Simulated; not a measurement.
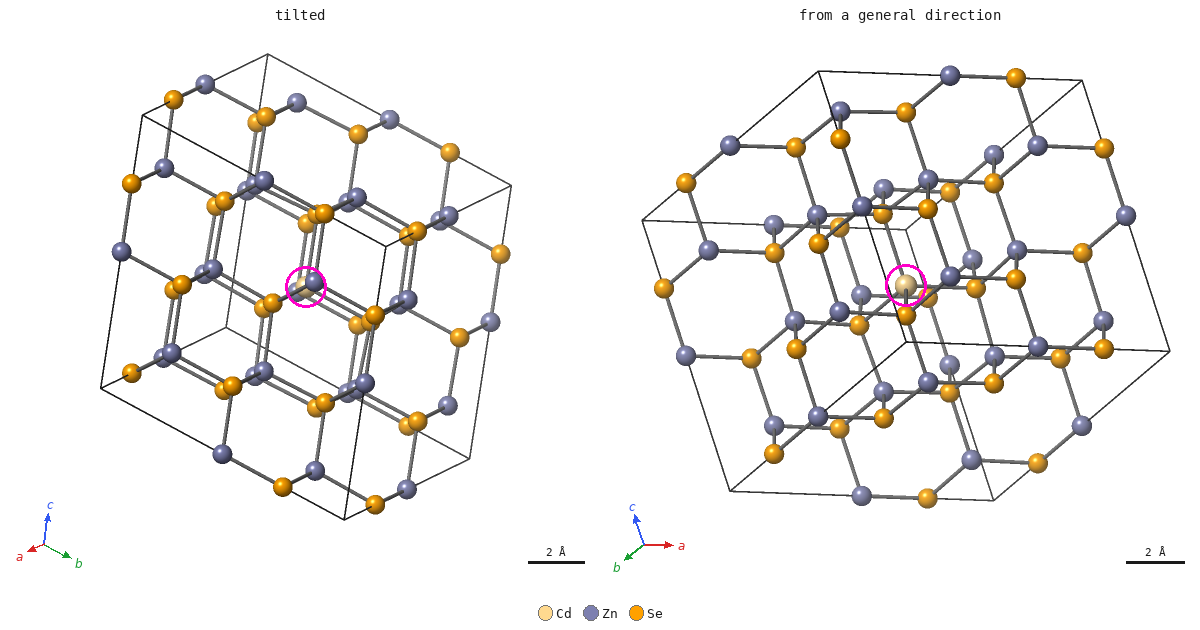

This ball-and-stick model is shown slightly off an axis and from a general direction. One supercell is framed, with atoms on its boundary repeated. The host is ZnSe, in a cell of 32 sites, and the cell is neutral. A ring marks the defect's site.

Question: Which defect is modelled here, and what are its neighbours?

Answer: Cadmium on a zinc site (a substitutional impurity). It is bonded to four Se in a tetrahedral arrangement at about 2.6 Å.

The atoms were relaxed in the host's cell with DFT PBE, scalar-relativistic, plane waves, PAW.

Timing: the PBE relaxation behind this (32 atoms in its input) needed 3 min on 4 threads of Arm Neoverse V2, with a peak memory of 3.9 GiB. The machine was shared with other jobs. The program was a development build.
